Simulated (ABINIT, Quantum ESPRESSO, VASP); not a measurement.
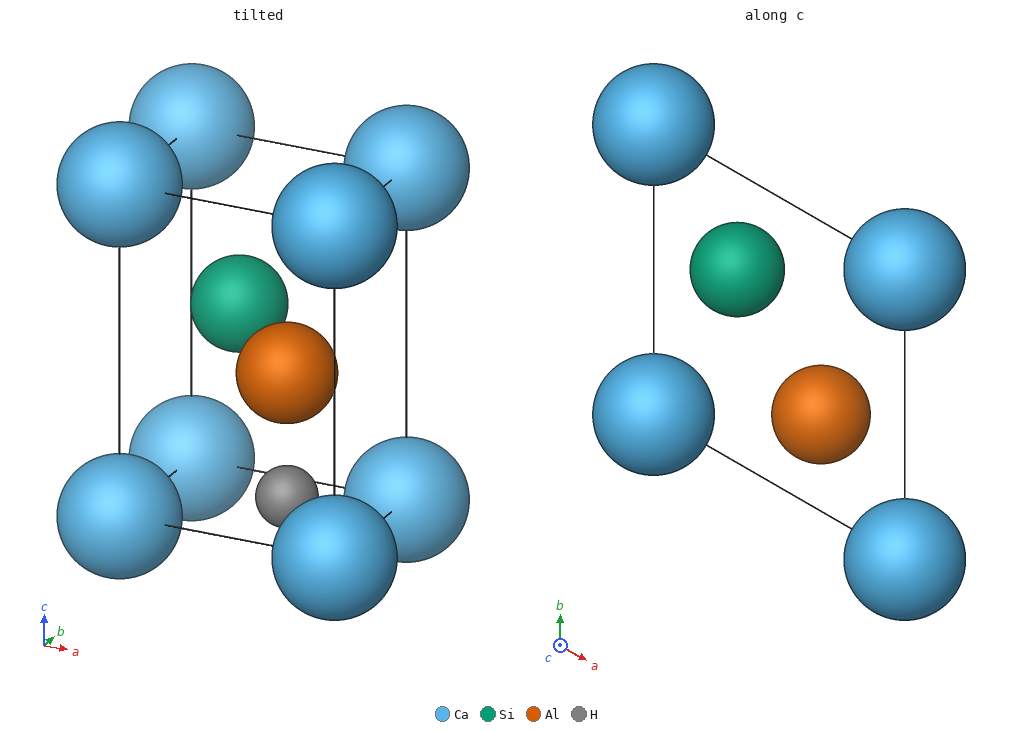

CaAlSiH, space group P3m1 (No. 156), a = 4.143 Å, b = 4.143 Å, c = 4.698 Å, α = 90.00°, β = 90.00°, γ = 120.00° (17.46 Å³/atom). Crystal structure, spheres-only style, seen slightly off an axis and along the c axis. The box is the conventional unit cell; atoms on or close to its faces, edges and corners are drawn wherever they repeat. The cell is a structure listed in the Materials Project. It needn't be the stable form of this composition.

The cell was scaled uniformly, at fixed shape and fractional positions, in three programs or potential sets. Alike in all runs: functional PBE; k mesh 8 × 8 × 6 on the run's cell of 4 atoms; occupations fermi-dirac, width 0.05 eV; no spin polarisation; no spin-orbit coupling.

Energies from VASP (PBE potentials, release 64 Ca_sv, Si, Al, H):

| volume (Å³/atom) | E − E(lowest point) (meV/atom) |
| --- | --- |
| 16.414 | 14.43 |
| 16.763 | 6.29 |
| 17.113 | 1.59 |
| 17.462 | 0.00 |
| 17.811 | 1.23 |
| 18.160 | 5.01 |
| 18.510 | 11.10 |

> Fit a third-order Birch-Murnaghan equation of state to these points.

V0 = 17.48 Å³/atom, B0 = 64.3 GPa and B0′ = 3.9. V0 lies 0.1 % above the volume of the cell as given.

The same fit in all programs:

```tsv
program	V0 (Å³/atom)	B0 (GPa)	B0′
VASP (PBE potentials, release 64 Ca_sv, Si, Al, H)	17.48	64.3	3.9
Quantum ESPRESSO (SSSP 1.3 efficiency)	?	?	?
ABINIT (JTH PAW PBE v2.0)	17.45	64.4	4.0
```

> What does Quantum ESPRESSO (SSSP 1.3 efficiency) give?

V0 = 17.45 Å³/atom, B0 = 64.4 GPa and B0′ = 4.0. The other rows span 17.45 to 17.48 Å³/atom and 64.3 to 64.4 GPa.

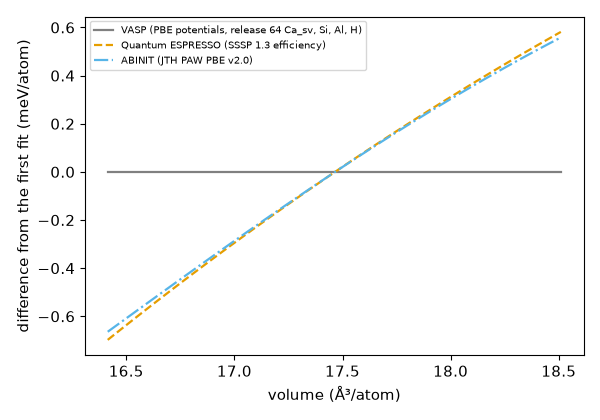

Each fitted curve, counted from its own minimum, less that of VASP (PBE potentials, release 64 Ca_sv, Si, Al, H). With one functional throughout, the spread comes from potentials, basis sets and numerical settings; B0′ is uncertain by a few tenths over so narrow a range.

Caveat: the cell was scaled at fixed shape and fractional positions, which overstates the stiffness of a crystal with free parameters, most of all of layers and chains.

Wall-clock times with 4 atoms in the input: PBE equation of state in Quantum ESPRESSO, 8.5 min on one thread of Arm Neoverse V1. Each time covers all that its run computed. The hosts were shared, so the times are rough. The version of Quantum ESPRESSO was 7.5.
